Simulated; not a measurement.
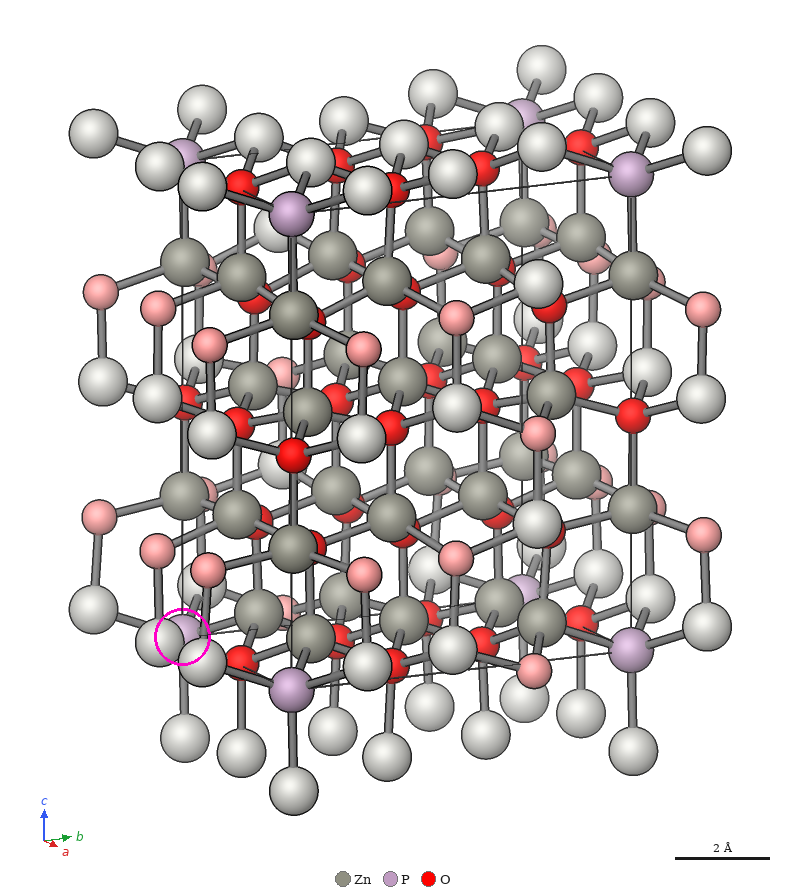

Structure drawing (ball-and-stick), viewed slightly off an axis. The box is the cell (the run's own, in a reduced setting); atoms on or close to its faces, edges and corners are drawn wherever they repeat. Atoms just outside the outline that bond to atoms inside are added, in fainter colours.

The box has a = 6.499 Å, b = 8.597 Å, c = 10.408 Å, α = 90.00°, β = 90.00°, γ = 100.89°.

The composition is Zn₂₄PO₂₃.

Question: What is O bonded to?

Answer: Each O has four Zn in a distorted tetrahedral arrangement at about 1.9 to 2.0 Å.

Question: Describe the connectivity.

Answer: The bonds build a three-dimensional framework.

Source of the structure: a measured structure from the Crystallography Open Database, repeated into a supercell with a point defect put in. The atoms were relaxed in a fixed cell with DFT, PBE, plane-wave PAW, scalar-relativistic, frozen cores.

At this level of theory the cell isn't at rest (compressed, at 8 GPa), so its distances can differ from those at equilibrium, the more so the softer the solid.

Time and hardware: the run behind this (48 atoms in its input) took 9.4 min of wall time on 4 threads of Intel Xeon Platinum 8488C (Sapphire Rapids), with a peak memory of 4.9 GiB. The host was shared with other jobs. The program was a development build.
